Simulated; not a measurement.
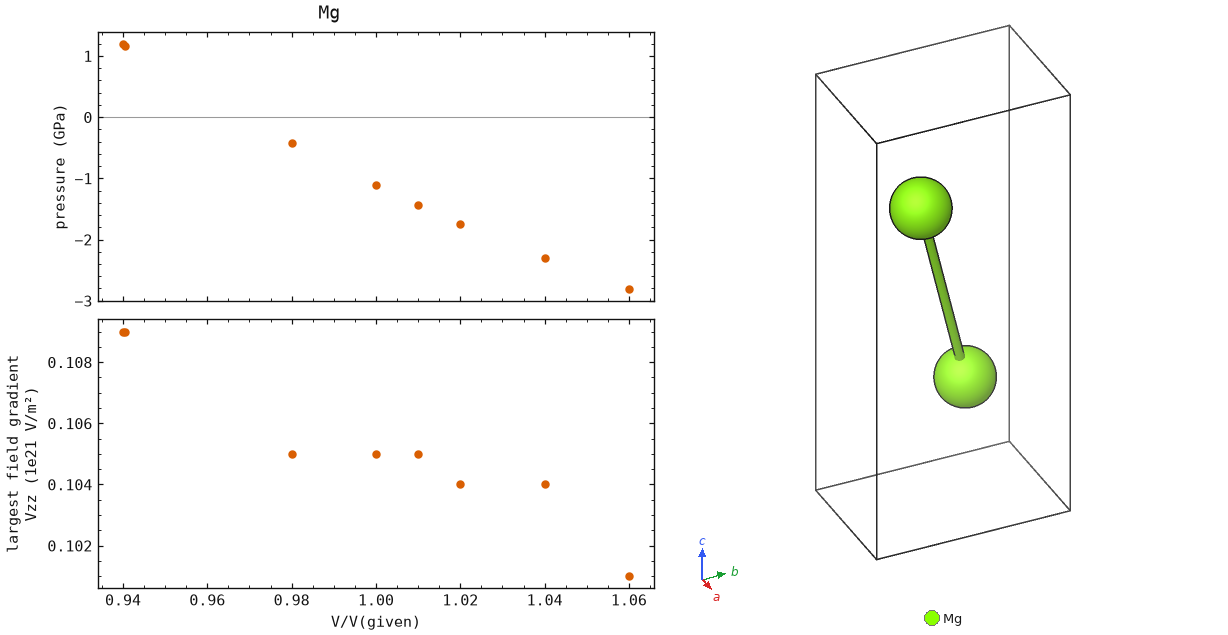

The figure shows the pressure and largest field gradient Vzz against V/V(given) for Mg, space group P6_3/mmc (No. 194). The conventional cell is drawn beside the plot.

Cell as given: a = 3.209 Å, b = 3.209 Å, c = 5.210 Å, α = 90.00°, β = 90.00°, γ = 120.00°; 2 atoms.

Computed with an electronic-structure code: periodic Kohn-Sham DFT of a crystal at fixed atoms, scaled to the stated factor times the given cell; pressure positive in compression. Level: PBEsol.

```
       setting            value
        method  frozen-core PAW
    relativity           scalar
        k mesh          12×12×7
   occupations      Fermi–Dirac
smearing width          0.08 eV
   wave cutoff           420 eV
       PAW set           soft_2
```

V(given) is 23.24 Å³/atom.

Q: How does the pressure vary with V/V(given)?

A: It falls from 1.191 GPa at V/V(given) 0.9400 to −2.806 GPa at 1.0600, and changes sign near 0.969.

Q: What does the largest field gradient Vzz do across the range?

A: It falls from 0.109 1e21 V/m² at V/V(given) 0.9400 to 0.101 1e21 V/m² at 1.0600.

Q: What does the calculation give for the volume at zero pressure from a fit of the pressures?

A: 22.5 Å³/atom.

Q: What does the calculation give for the bulk modulus from that fit?

A: 37.3 GPa.

Limits of the calculation: PAW files made with PBE; no gap: field gradients move with the k mesh; shape and atomic fractions are frozen while scaling, which makes layered, chain and framework solids too stiff.

Timing: 8 timed runs behind this (inputs of 2 atoms) needed 2.2 to 8.9 s of wall time each (median 2.7 s), on one thread of Arm Neoverse V2. Launch command: `dft run input.yaml --threads 1 --pin off --max-ram 3072MiB --backend cpu --events-out ev --progress --plain --runs-dir out`. The hosts were shared, so the times are rough. The program was a development build.
